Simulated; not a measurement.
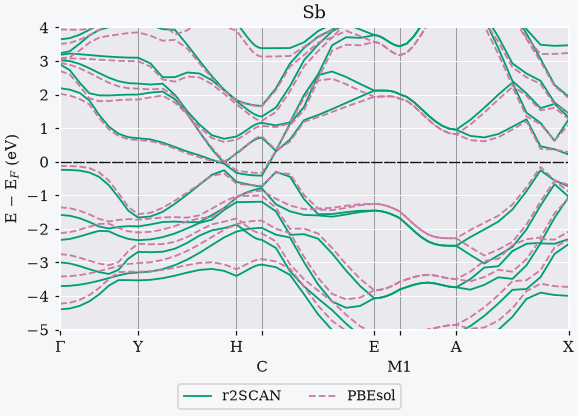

Band structures of Sb, space group P2_1/m, 4 atoms in the cell (a = 4.53 Å, b = 4.42 Å, c = 6.50 Å, α = 90.00°, β = 101.72°, γ = 90.00°), by two methods on the same cell. Each is counted from its own Fermi level.

**How do the methods compare?**

Both give a metal. Levels within 1 eV of the Fermi level differ by 0.06 eV on average and by 0.14 eV at most (between Γ and Y). Filled levels 1 to 5 eV under it lie 0.20 eV higher on average in PBEsol than in r2SCAN.

Settings. r2SCAN: all-electron LAPW, no spin polarisation, no spin-orbit coupling, 6×6×4 k mesh, Fermi-Dirac smearing of 0.05 eV. PBEsol: all-electron LAPW, no spin polarisation, no spin-orbit coupling, 6×6×4 k mesh, Fermi-Dirac smearing of 0.05 eV.

In reduced coordinates of the cell that was run, Y is (0, 0, 0.5), H is (−0.448, 0, 0.631), C is (−0.5, 0, 0.5), E is (−0.5, 0.5, 0.5), M1 is (−0.552, 0.5, 0.369), A is (−0.5, 0.5, 0) and X is (−0.5, 0, 0). Spin-orbit coupling is left out, which matters for Sb. This isn't the form of Sb at room conditions, which is rhombohedral.

Wall times with 4 atoms in the input: PBEsol band structure, 43 s; r2SCAN band structure, 48 s. They ran on 2 threads of AMD EPYC 7R43 (Zen 3). The times give a sense of scale, and aren't a controlled comparison. The hosts were shared with other jobs. The program was a development build.
